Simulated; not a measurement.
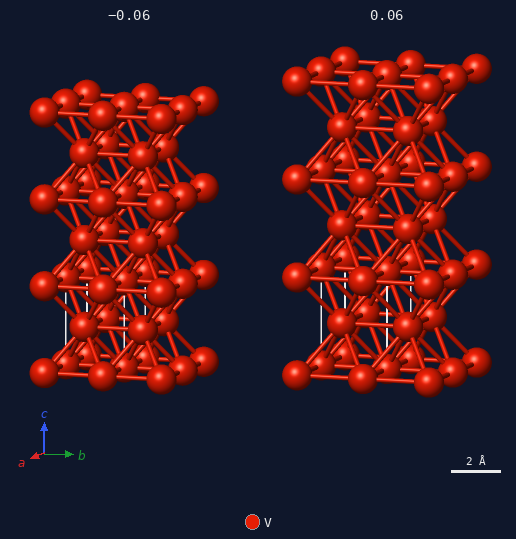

Solid V (set up in Fm-3m), under equal strain along all axes (cell held, atoms fixed by symmetry), with energies (extrapolated to zero smearing) counted from the relaxed crystal, which is the row at zero; the cubic crystal is set up in a tetragonal cell with a = a(cubic)/√2 and c = a(cubic). The picture shows the first and the last member. Style: ball-and-stick. Shown: the cell of the calculation, repeated 2 × 2 × 3 with one cell outlined, slightly off an axis.

Computed with an electronic-structure code: DFT PBE, scalar-relativistic, plane waves, PAW. (plane-wave cutoff 420 eV; k-point mesh 16 × 16 × 12; occupations gaussian; smearing width 0.1 eV; no spin polarisation)

```tsv
strain	energy (meV/atom)	a (Å)	c (Å)
−0.06	294.42	2.537	3.588
−0.04	123.54	2.591	3.664
−0.02	?	?	?
0.0	0.00	2.699	3.817
0.02	26.12	2.753	3.893
0.04	98.63	2.807	3.969
0.06	209.60	2.861	4.046
```

Q: One row is withheld. What does the calculation give there?

A: A parabola through three neighbouring rows (−0.06, −0.04, 0.0) gives, with Lagrange weights, (−0.3333)(294.42) + (1.0000)(123.54) + (0.3333)(0.00) = 25.41 meV/atom. The calculation gives 29.15 meV/atom (a = 2.645 Å, c = 3.740 Å). The estimate is 3.74 meV/atom too low. From the first member to the last: V–V 2.537 → 2.861 Å.

The whole series:

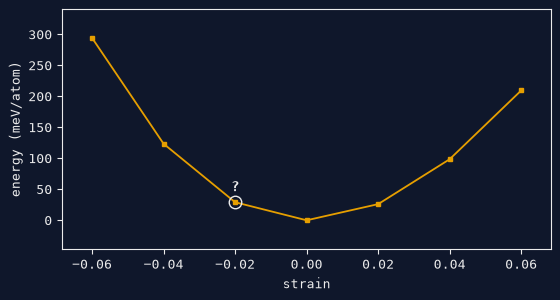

Cost: 7 of the runs behind this (PBE single point; inputs of 2 atoms) needed 10 to 17 s of wall time each (median 12 s), on one thread (processor not recorded). Launch command: `dft run input.yaml --threads 1 --pin off --max-ram 1331MiB --backend cpu --events-out ev --progress --plain --runs-dir out`. The program was a development build.
